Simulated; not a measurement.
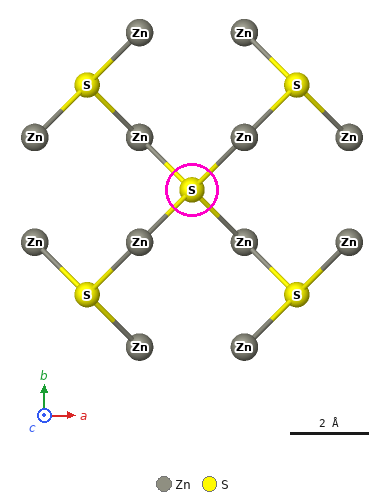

Perfect ZnS. Style: ball-and-stick. Shown: the atoms within 5.4 Å of one point, in a slice 4.2 Å thick across the line of sight, along the c axis.

Computed with DFT, PBE, plane-wave PAW, default files, scalar-relativistic. (plane-wave cutoff 420 eV; k-point mesh 2 × 2 × 2; occupations fermi dirac; smearing width 0.01 eV; no spin polarisation) The axes drawn are those of the host's conventional cell.

A sulfur atom is replaced by tellurium at the ringed place, in charge state 0. The supercell has 54 sites, and the atoms are relaxed at the host's cell.

Predict the relaxed surroundings of the defect.

Answer. In the host the S atom has 4 Zn at 2.34 Å; the Te atom ends with 4 Zn at 2.54 Å. Of the host's atoms, a zinc atom moves furthest from its site, by 0.20 Å. Relaxing the atoms from the host's sites lowers the energy by 0.92 eV.

The relaxed defect, seen from the same direction:

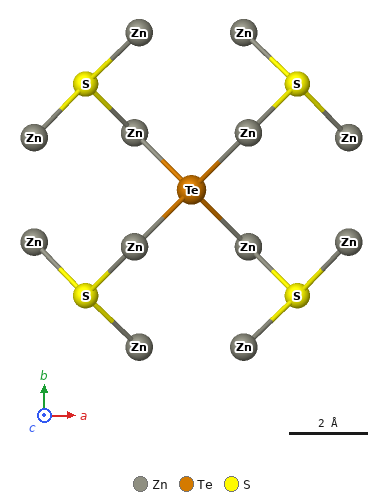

The run behind this (54 atoms in its input) took 67 s (wall time) on 4 threads of Intel Xeon Platinum 8488C (Sapphire Rapids). Launch command: `dft run input.yaml --threads 4 --pin off --max-ram 8192MiB --backend cpu --events-out ev --progress --plain --runs-dir out`. The machine was shared, and the program was a development build.
